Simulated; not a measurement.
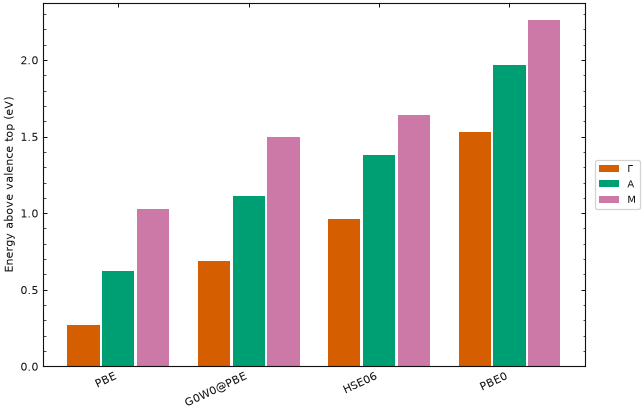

Lowest conduction level at each named k point, counted from the valence-band top at Γ, by several methods on one cell of CaCd2As2, space group P-3m1, 5 atoms in the cell, relaxed with r2SCAN; a = 4.409 Å, c = 7.192 Å (hexagonal axes). All runs are without spin-orbit coupling and carry no moments. The names follow the standardised cell of this lattice; in reduced coordinates of the cell that was run, A is (0, 0, 0.5) and M is (0.5, 0, 0).

Does G0W0@PBE shift these levels rigidly from PBE?

Answer. The shifts are +0.42 eV at Γ, +0.49 eV at A and +0.47 eV at M, and at points that aren't plotted +0.62 eV (L) and +0.53 eV (H): over the named points that both runs hold, a spread of 0.20 eV on a mean of 0.51 eV, so one shift doesn't describe them. Over all 10 corrected points, named or not, the shifts from that run's own start go from +0.42 to +0.68 eV.

How do the methods rank at Γ?

Answer. From low to high: PBE 0.27, G0W0@PBE 0.69, HSE06 0.96, PBE0 1.53 eV.

Do the methods agree on which of these conduction levels is lowest?

Answer. Yes: all put it at Γ.

| method | program | Γ (eV) | A (eV) | M (eV) |
| --- | --- | --- | --- | --- |
| PBE | unnamed code | 0.27 | 0.62 | 1.03 |
| G0W0@PBE | unnamed code | 0.69 | 1.11 | 1.50 |
| HSE06 | unnamed code | 0.96 | 1.38 | 1.64 |
| PBE0 | unnamed code | 1.53 | 1.97 | 2.26 |

Settings. PBE: built-in PAW set, 6×6×4 k mesh, 420 eV cutoff, Fermi-Dirac smearing of 0.02 eV. G0W0@PBE: PBE, built-in PAW set, 6×6×2 k mesh, 420 eV cutoff, fixed occupations, G0W0 with empty bands 361, screening cutoff 120 eV and frequency treatment contour deformation. HSE06: built-in PAW set, 6×6×2 k mesh, 420 eV cutoff, fixed occupations. PBE0: built-in PAW set, 6×6×2 k mesh, 420 eV cutoff, fixed occupations.

These are four of the 6 methods that were run on this cell. Spin-orbit coupling is left out, which matters for As. HSE06 and PBE0: the k mesh is coarse, so the values aren't converged, least of all with exact exchange. HSE06 and PBE0: the PAW data sets were made with another functional. LDA, GGA and most meta-GGA functionals understate gaps. G0W0@PBE: the k mesh is coarse, so the values aren't converged. G0W0@PBE: the filled d shell of Cd makes GW gaps converge slowly, so they lie under their value at the basis limit. G0W0@PBE: the GW screening of so narrow a gap isn't settled on this k mesh. The names follow the standardised cell of this lattice; in reduced coordinates of the cell that was run, L is (0.5, 0, 0.5) and H is (0.333, 0.333, 0.5). The GW values are at finite bands, cutoffs and mesh, short of the basis limit.

Wall times with 5 atoms in the input, where recorded: PBE single point, 3.4 s; HSE06 single point, 90 s. They ran on 4 threads of Arm Neoverse V1. Launch command: `dft run input.yaml --threads 4 --pin off --max-ram 4608MiB --backend cpu --events-out ev --progress --plain --runs-dir out`. This isn't a like-for-like benchmark. The hosts were shared with other jobs. The program was a development build.
